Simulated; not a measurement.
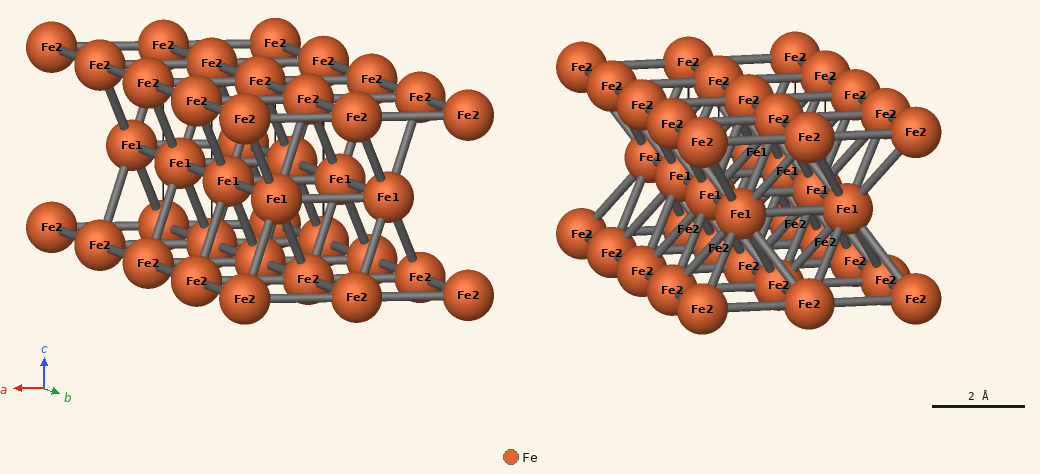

Two geometries of a crystal of Fe (built on the database_69 type) (coarse preliminary run), drawn at one scale. One is the start of a relaxation, the other its converged end. A ball-and-stick model of the cell of the calculation, repeated 2 × 4 × 1 with one cell outlined, seen from a free direction.

These are results of an electronic-structure code, DFT PBE, scalar-relativistic, plane waves, PAW, not measurements. (plane-wave cutoff 420 eV; k-point mesh 8 × 8 × 6; occupations gaussian; smearing width 0.1 eV; collinear spin; cell and atoms relaxed; force threshold 0.04 eV/Å; at most 70 steps)

Which one is relaxed?

The left one is the relaxed one. Case: structure listed in a database for this formula (Fmmm, No. 69). No atom moves by more than 0.005 Å relative to the cell. Cell: a = b 2.423 → 2.462 Å (+1.6 %), c 3.710 → 4.016 Å (+8.3 %), γ 90.9° → 110.2°. Volume +4.9 %. Some distances before and after: Fe1–Fe2 2.534 → 2.847 Å, Fe1–Fe2 (another image) 2.516 → 2.453 Å, Fe1–Fe1 2.423 → 2.462 Å. The space group, which depends on the tolerance, stays Fmmm (No. 69). Over 13 accepted moves (15 points after the start) the energy falls by 0.338 eV per cell of the calculation. All forces vanish by symmetry, so only the cell relaxes. The pressure goes from 12.04 to 0.09 GPa. The SCF was repeated twice at an unchanged geometry on a basis and grid sized afresh for the cell, which shifted the energy by 29.3 meV per cell of the calculation at most.

Timing: the PBE cell relaxation behind this (2 atoms in its input) took 39 s (wall time) on one thread (processor not recorded). The program was a development build.
